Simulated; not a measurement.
Consider H.

Input

```
crystal:
  lattice:
    - [-1.7968646398, 1.7968646398, 2.435502215]
    - [1.7968646398, -1.7968646398, 2.435502215]
    - [1.7968646398, 1.7968646398, -2.435502215]
  atoms:
    - { symbol: H, position: [0.917891072, 0.917891072, 0.0] }
    - { symbol: H, position: [0.082108928, 0.082108928, 0.0] }
basis:
  ecutwfc: 420
kpoints:
  mp_grid: { grid: [10, 10, 10] }
hamiltonian:
  xc: pbe
scf:
  occupations: { method: gaussian, width: 0.05 }
output:
  forces: true
  stress: true
  eigenvalues: true
  write_density: true
  write_potential: true
  elf: true
  volumetric_format: npy
```

Launched as:

```sh
dft run input.yaml --threads 1 --pin off --max-ram 2560MiB --backend cpu --events-out ev --progress --plain --runs-dir out
```

Below, planes, directions and counts refer to the conventional cell (a = 3.59 Å, b = 3.59 Å, c = 4.87 Å, α = 90.00°, β = 90.00°, γ = 90.00°).

Space group I4/mmm; a cell that goes back to a database of computed crystals (as listed there, or changed since), not necessarily the ambient phase; not relaxed (largest force 1.5 eV/Å).

All numbers below come from an electronic-structure code, DFT PBE, scalar-relativistic, plane waves, PAW.

### What will maps of the valence pseudo-density show?

H–H (0.80 Å): ρ is about 1.6 e/Å³ halfway.

### Does the calculation make it a metal, or give it a gap?

It is gapped, with a Kohn–Sham gap of 8.9 eV on the k-point mesh, an upper bound to the gap of this method.

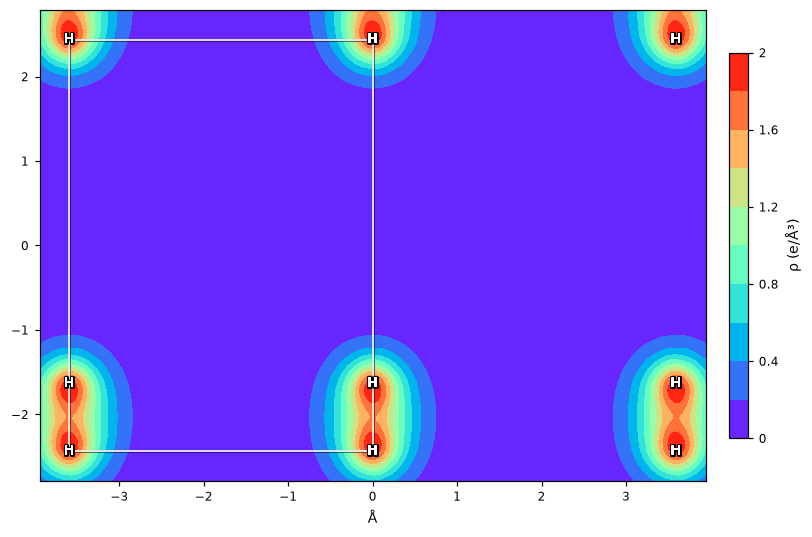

Computed valence pseudo-density on the (010) plane of the conventional cell. 

Core electrons are frozen (PAW), and the valence fields are smoothed inside the atomic spheres.

Timing: the PBE single point behind this (2 atoms in its input) needed 1.3 s of wall time on one thread of Arm Neoverse V1, with a peak memory of 0.26 GiB. The host was shared, and the program was a development build.
